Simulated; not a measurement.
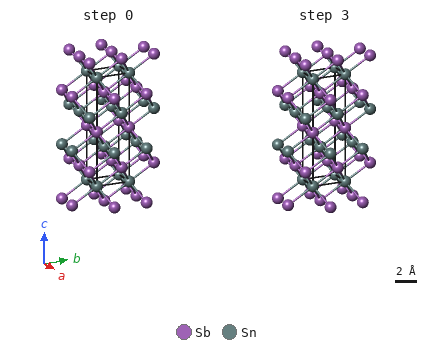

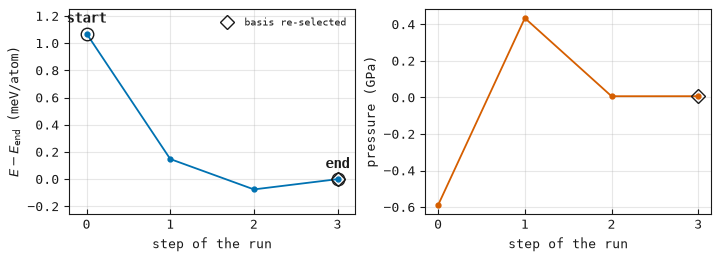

First and last geometry of a relaxation of a crystal of SnSb (set up in R-3m), with the history of the run. The picture is a ball-and-stick view of the conventional cell (3 times the calculation's cell), seen slightly off an axis. Lengths and directions refer to the drawn axes.

The run lets cell and atoms move.

Computed with an electronic-structure code, Kohn-Sham DFT of a periodic cell, HSE03, built-in PAW.

Input file:
```yaml
crystal:
  lattice:
    - [2.1534146819, 1.2432745463, 3.5737473948]
    - [-2.1534146819, 1.2432745463, 3.5737473948]
    - [0.0, -2.4865490925, 3.5737473948]
  atoms:
    - { symbol: Sb, position: [0.5, 0.5, 0.5] }
    - { symbol: Sn, position: [0.0, 0.0, 0.0] }
hamiltonian:
  xc: { exchange: pbe, correlation: pbe, exx: { coeff: 0.25, omega: 0.3 } }
  pseudopotentials: { kind: paw }
kpoints:
  mp_grid: { grid: [4, 4, 4] }
scf:
  occupations: { method: fermi_dirac, width: 0.05 }
output:
  forces: true
  stress: true
relax:
  f_tol: 0.01
  max_steps: 40
  cell: { stress_tol: 0.05 }
```

Launched with:
```bash
dft run input.yaml --threads 2 --pin off --max-ram 5632MiB --backend cpu --events-out ev --progress --plain --runs-dir out
```

Q: Read the history and describe the run.

A: It converged. The energy falls by 1.1 meV per atom in 2 accepted moves (3 points after the start). All forces vanish by symmetry, so only the cell relaxes. The pressure goes from −0.59 to 0.01 GPa. The SCF was repeated once at an unchanged geometry on a basis and grid sized afresh for the cell, which shifted the energy by 0.1 meV per atom at most. No atom moves by more than 0.005 Å relative to the cell. Cell: a = b 4.307 → 4.314 Å (+0.2 %), c 10.721 → 10.581 Å (−1.3 %). Volume −1.0 %. Some distances before and after: Sb–Sn 3.062 → 3.052 Å. The space group (tolerance 0.01 Å) goes from R-3m (No. 166) to Fm-3m (No. 225). The run took 81 s on 2 threads of Intel(R) Xeon(R) Processor @ 2.70GHz (shared host), peak memory 0.91 GiB.

| step | E − E(0), meV/atom | pressure, GPa | volume, Å³/atom | note |
| --- | --- | --- | --- | --- |
| 0 | 0.00 | -0.59 | 28.704 |  |
| 1 | -0.92 | 0.43 | 28.231 |  |
| 2 | -1.15 | 0.01 | 28.425 |  |
| 3 | -1.07 | 0.01 | 28.425 | same geometry, new basis |
